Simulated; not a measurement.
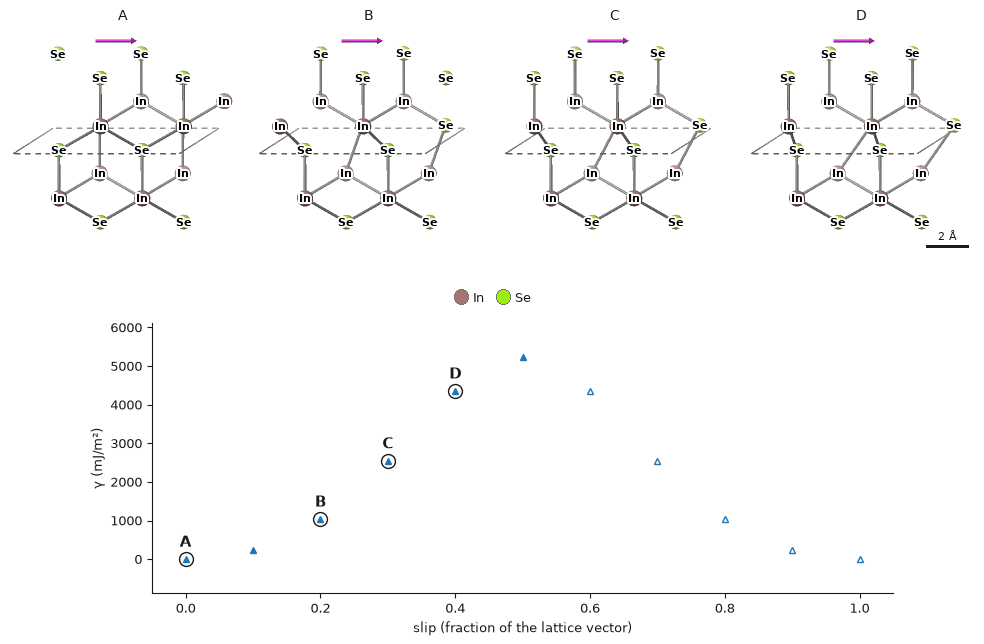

Crystalline InSe (R3m): the crystal above a cut along the (0 1 −1) plane of the conventional cell (between a plane of Se below and one of Se above, 0.74 Å apart) is slid rigidly by fractions of an in-plane lattice vector 4.00 Å long (a generalised stacking fault). One cut stands in each cell, which starts 10.3 Å high; nothing is relaxed, and the dashed outline marks the cut, the arrow on top the direction of slip. The lettered frames are marked on the plot. Hollow markers are points alike by symmetry, not computed again. Style: ball-and-stick. Shown: the layers on both sides of the cut, from the side, nearly along the cut plane.

These are results of an electronic-structure code, DFT PBEsol, scalar-relativistic, plane waves, PAW, not measurements. Settings: plane-wave cutoff 420 eV; k-point mesh 9 × 4 × 4; occupations gaussian; smearing width 0.03 eV; no spin polarisation. Energies (free energies at the smearing named) are counted from the cell as listed in its source, which wasn't relaxed.

**Read off the main features of the energy profile.**

The curve starts and ends at zero, since a full lattice vector restores the crystal. Its highest computed point is 5226 mJ/m² at slip 0.50, which the unstable stacking-fault energy of this rigid path equals or slightly exceeds. No local minimum shows among the points, so there is no metastable fault on this line. The path is symmetric about half-way. Relaxation across the fault would lower the values.

Cost: 6 of the runs behind this (PBEsol single point; inputs of 12 atoms) took 72 s to 1.8 min of wall time each (median 85 s), on 2 threads of Intel Xeon 6975P-C (Granite Rapids). Launch command: `dft run input.yaml --threads 2 --pin off --max-ram 5120MiB --backend cpu --events-out ev --progress --plain --runs-dir out`. The hosts were shared, so the times are rough. The program was a development build.
